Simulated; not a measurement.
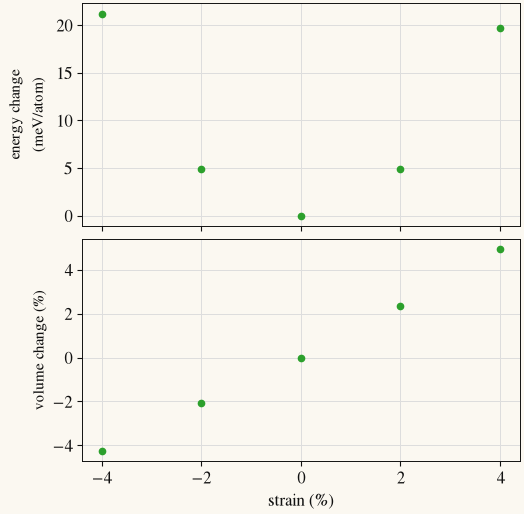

Method: energy, stress and cell of a relaxed crystal along a series of strains, atoms and what the cell freedom names relaxed within the symmetry; plane waves with PAW datasets, Γ-centred k mesh; energies extrapolated to zero smearing. Level: r2SCAN, no spin polarisation.

- wave cutoff: 500 eV
- k mesh: 6×6×6
- occupations: Gaussian
- smearing width: 0.1 eV
- strain kind: biaxial in the ab plane
- cell freedom: length and tilt of c free

Cell as given: a = 5.479 Å, b = 5.479 Å, c = 5.479 Å, α = 86.14°, β = 86.14°, γ = 86.14°; 8 atoms.

Caption: Energy change and volume change against strain for InP₃, space group R-3m (No. 166).

The energy rises on both sides of the starting structure, which is therefore the lowest of these points. The energy change is 21.22 meV/atom at strain −4 % and 19.71 meV/atom at 4 %; the lowest computed point is at strain 0 % (0.00 meV/atom), and no other minimum shows among the points. The volume change rises from −4.26 % at strain −4 % to 4.94 % at 4 %. The solid is metallic at every point.

Wall times with 8 atoms in the input: r2SCAN single point, 8 s; r2SCAN cell relaxation (4 runs), 99 s to 2.2 min each. They ran on 2 threads of Intel Xeon Platinum 8488C (Sapphire Rapids). Each time covers all that its run computed. The hosts were shared, so the times are rough. The program was a development build.
